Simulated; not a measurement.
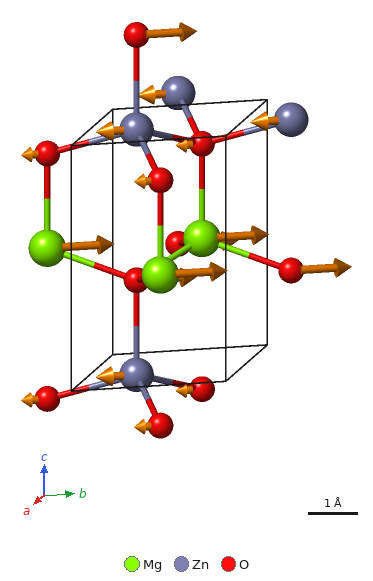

The lowest optical mode of crystalline MgZnO$_{2}$, space group P3m1 (No. 156), at the zone centre. The orange arrows are the displacements of the atoms (eigenvector over the root of the mass), of arbitrary overall length and sign. A ball-and-stick model of the cell of the calculation, seen slightly off an axis.

These are results of DFT PBE, scalar-relativistic, plane waves, PAW, not measurements. (plane-wave cutoff 420 eV; k-point mesh 12 × 12 × 6; occupations fixed; no spin polarisation)

Frequencies are those without the non-analytic (LO–TO) term.

Q: Is this crystal at a minimum with respect to the drawn distortion?

A: Yes: this softest mode has a real frequency, and so have all others here. That speaks for this wave vector alone: the rest of the zone isn't judged here. This is the E mode (doubly degenerate; one member of the set is drawn) at 129 cm⁻¹, the lowest optical level, infrared- and Raman-active by symmetry. The Mg and O (1c) sublattices move against the Zn and O (1b) sublattices, along b; it mainly bends the Mg–O, O–Zn bonds; the kinetic energy is shared as Mg 41 %, Zn 31 %, O 28 %. Its infrared intensity is 0.069 (D/Å)²/amu for the set.

Cost: the PBE phonon run behind this took 17 min on one thread of Arm Neoverse V2, with a peak memory of 1.4 GiB. Launch command: `dft run input.yaml --threads 1 --pin off --max-ram 2560MiB --backend cpu --events-out ev --progress --plain --runs-dir out`. The host was shared with other jobs. The program was a development build.
